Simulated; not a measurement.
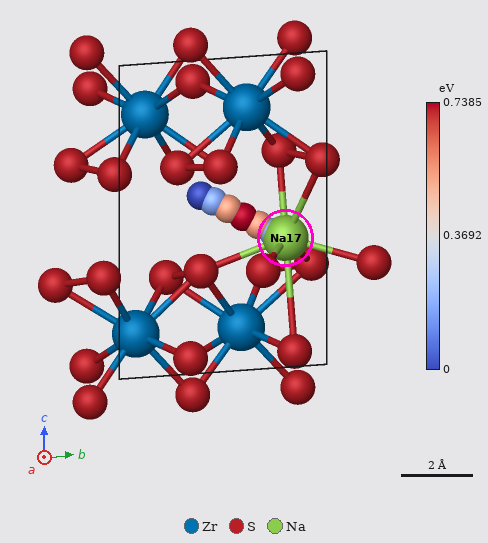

A search for the minimum-energy path of a defect cell of composition NaZr₄S₁₂ (cell charge +1) (17 atoms in the cell) by the nudged elastic band. Images are numbered from 0 (start) to 6 (end). The start is drawn whole; smaller spheres mark the moving atoms (Na) in the later images, joined by lines and coloured by the energy of the image relative to the start. A ball-and-stick model of the simulation cell (origin moved), seen along the a axis. The moving atom is ringed, with any periodic copies. Bonds to atoms that aren't drawn are left out.

Level of theory: DFT PBE+D3(BJ), scalar-relativistic, plane waves, PAW. Settings: plane-wave cutoff 420 eV; k-point mesh 3 × 3 × 2; Gaussian smearing 0.02 eV; 5 movable images; climbing image.

Q: What moves, how far, and at what cost in energy?

A: The Na atom travels furthest, 2.68 Å from end to end, roughly along [1 −3 1], on a straight line. At the highest image its nearest neighbour (S) is 2.33 Å away, against 2.48 Å at the start, and the surrounding atoms stand up to 0.31 Å off the mean of their end positions. The two ends have the same energy, and the highest point, image 3, lies 0.74 eV above the start. The band converged in 7 iterations. The largest component of the band force went from 4.3 to 0.033 eV/Å. The climbing image converged on the top of the path. Its curvatures weren't checked.

Limits of the set-up: the periodic images lie only 6.2 Å apart, so the values are limited by the cell's size; the cell is charged, on a uniform background, and energies carry no finite-size correction.

Cost: 8 min on 4 threads of Intel(R) Xeon(R) Processor @ 2.50GHz (Skylake/Cascade Lake) (shared host), peak memory 1.9 GiB.
